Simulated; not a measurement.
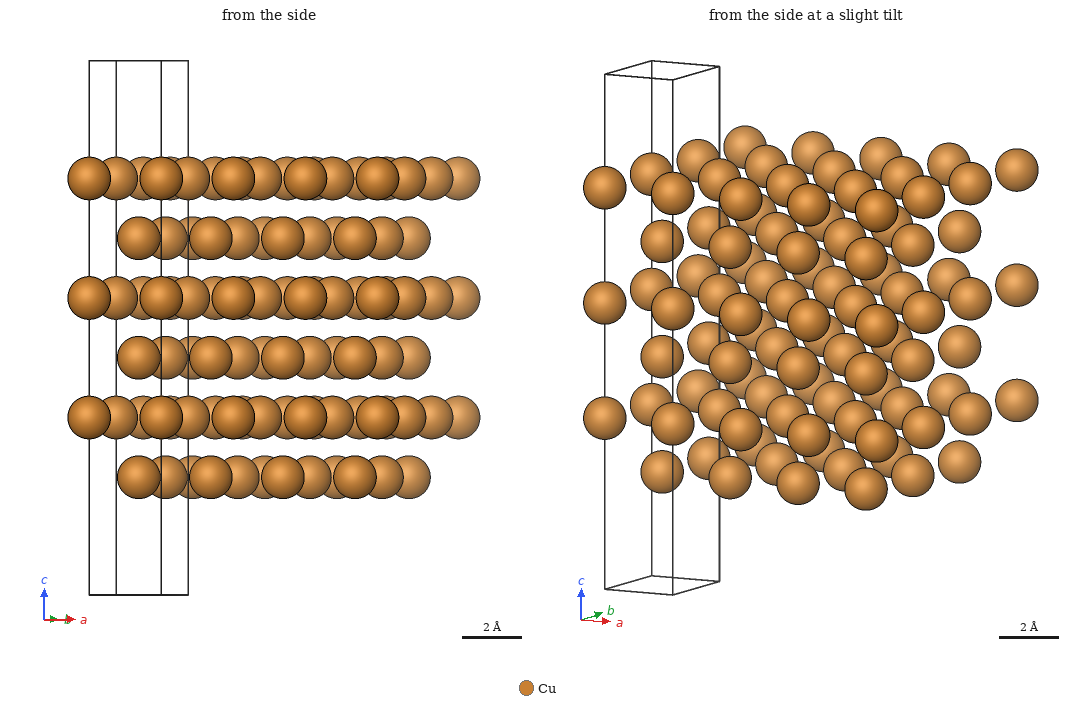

A spheres-only picture of a periodic slab, seen from the side and from the side at a slight tilt. The surface normal points up in side views; the box is the simulation cell. 4×3 cells are drawn in the plane, with atoms at the edges repeated.

The cell holds 6 Cu.

Estimate the thickness.

Answer. About 10 Å from the lowest to the highest atom, with about 8 Å of vacuum to the next image.

What is the stacking of atomic planes, top to bottom?

Answer. Six planes: Cu / Cu / Cu / Cu / Cu / Cu.

It goes back to a structure listed in the Materials Project. The crystal was then opened or pressed together across a cut. A calculation with the program used it as input.

The r2SCAN single point behind this (6 atoms in its input) needed 2.7 min on 2 threads of Intel Xeon Platinum 8259CL (Skylake/Cascade Lake), with a peak memory of 2 GiB. The host was shared, so the time is rough. The program was a development build.
